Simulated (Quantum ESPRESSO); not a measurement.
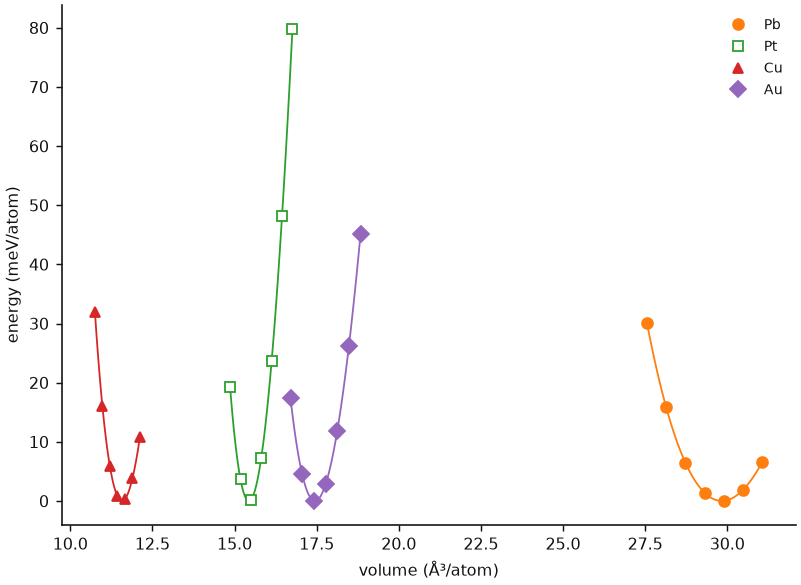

The figure shows the energy against volume, with one curve for each element, for Au, Cu, Pb and Pt (all in space group P6_3/mmc (No. 194)).

Method: plane-wave DFT, no spin polarisation; energies at scaled volumes of the given cell, shape and fractions fixed, counted from the fit's minimum, third-order Birch-Murnaghan fit (Quantum ESPRESSO 7.5). Level: r2SCAN.

occupations Fermi–Dirac; smearing width 0.05 eV; potentials SG15 PBE 1.2.

Settings that differ: Pb: density cutoff 3050 eV, wave cutoff 762 eV, k mesh 7×7×4; Pt: density cutoff 3810 eV, wave cutoff 952 eV, k mesh 7×7×4; Cu: density cutoff 4790 eV, wave cutoff 1200 eV, k mesh 6×6×4; Au: density cutoff 3810 eV, wave cutoff 952 eV, k mesh 7×7×4.

Q: Order the curves by fitted equilibrium volume, smallest first.

A: Cu 11.575, Pt 15.437, Au 17.449, Pb 29.837 Å³/atom.

Q: Order the curves by fitted bulk modulus, smallest first.

A: Pb 45.8, Cu 148.8, Au 157.9, Pt 268.2 GPa.

Keep in mind: coarse k mesh (Pt, Cu, Au); coarse mesh (Pb); potentials made for another functional; spin-orbit coupling left out, heavy elements (Pb, Pt, Au); the atomic fractions, and in a volume scan the shape, are frozen while scaling, which makes layered, chain and framework solids too stiff.

Run times: 4 timed runs behind this (r2SCAN equation of state; inputs of 2 atoms) took 7.2 to 25 min of wall time each, on 2 MPI ranks of various AMD EPYC, Arm Neoverse and Intel Xeon processors. Launch command: `OMP_NUM_THREADS=1 mpirun -n 2 pw.x -nk 2 -in pw.in > pw.out`. The hosts were shared with other jobs.
